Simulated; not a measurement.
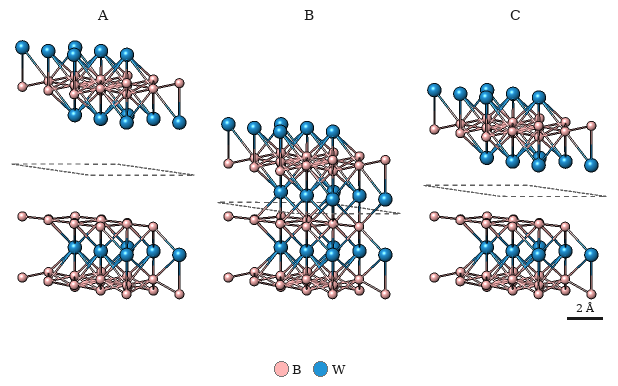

Solid B5W2 (R-3m): the crystal is pulled apart rigidly along the normal of the (0 0 1) plane of the conventional cell, at a cut between a plane of B below and one of W above, 1.58 Å apart. One cut stands in each cell, which starts 14.1 Å high; nothing is relaxed, and the dashed outline marks the cut. Style: ball-and-stick. Shown: the layers on both sides of the cut, from the side, nearly along the cut plane.

Level of theory: DFT PBEsol, scalar-relativistic, plane waves, PAW. Set-up: plane-wave cutoff 420 eV; k-point mesh 14 × 14 × 3; occupations gaussian; smearing width 0.15 eV; no spin polarisation. Energies (free energies at the smearing named) are counted from the relaxed crystal.

> Order these geometries by energy, lowest first.

Lowest first: B (the opening 0.00 Å, 0.00 J/m²), C (the opening 2.00 Å, 5.15 J/m²), A (the opening 4.50 Å, 5.48 J/m²). Over the whole scan: at the widest opening, 6.00 Å, the energy has risen by 5.49 J/m², where the curve has levelled off: this is the ideal work of separation, the sum of the two unrelaxed surface energies of a slab 14.1 Å thick. The steepest rise lies between 0.50 Å and 0.75 Å, with a mean traction of about 44 GPa. Pressing the cut together by 0.30 Å costs 1.17 J/m².

Timing: 12 of the runs behind this (PBEsol single point; inputs of 14 atoms) needed 8.8 to 24 s of wall time each (median 18 s), on 2 threads of AMD EPYC 9R45 (Zen 5). Launch command: `dft run input.yaml --threads 2 --pin off --max-ram 5120MiB --backend cpu --events-out ev --progress --plain --runs-dir out`. The hosts were shared, and the program was a development build.
